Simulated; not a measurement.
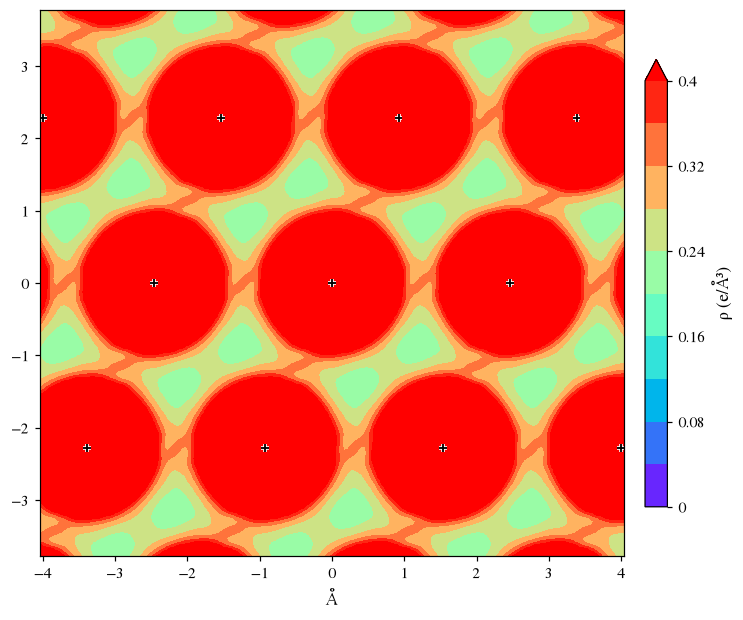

The valence charge density (pseudo) on a plane through atoms (crosses mark nuclei in the plane).

Computed with an electronic-structure code, DFT r2SCAN, scalar-relativistic, plane waves, PAW.

Candidates:
A. Ba2FeMoO6, a = 8.07 Å, b = 8.07 Å, c = 8.07 Å, α = 90.00°, β = 90.00°, γ = 90.00°. Space group Fm-3m; spin-polarised.
B. Cu, a = 2.46 Å, b = 2.46 Å, c = 12.24 Å, α = 90.00°, β = 90.00°, γ = 67.99°. Space group I4/mmm; a structure from a database of computed crystals, not necessarily the ambient phase; computed without spin polarisation.
C. Si, a = 4.78 Å, b = 4.79 Å, c = 2.67 Å, α = 90.00°, β = 90.00°, γ = 90.00°. Space group Imma; a structure from a database of computed crystals, not necessarily the ambient phase.

**Which candidate gave the map?**

Candidate B: Cu on the (001) plane of the calculation cell, which holds Cu. Cu–Cu (2.46 Å): ρ is about 0.33 e/Å³ halfway. Cu–Cu (2.75 Å): ρ is about 0.25 e/Å³ halfway.

Timing: 3 timed runs behind this (inputs of 2 to 10 atoms) needed 38 s to 1.7 min of wall time each, on 2 threads of Arm Neoverse V2 or Intel Xeon Platinum 8488C (Sapphire Rapids). The hosts were shared with other jobs. The program was a development build.
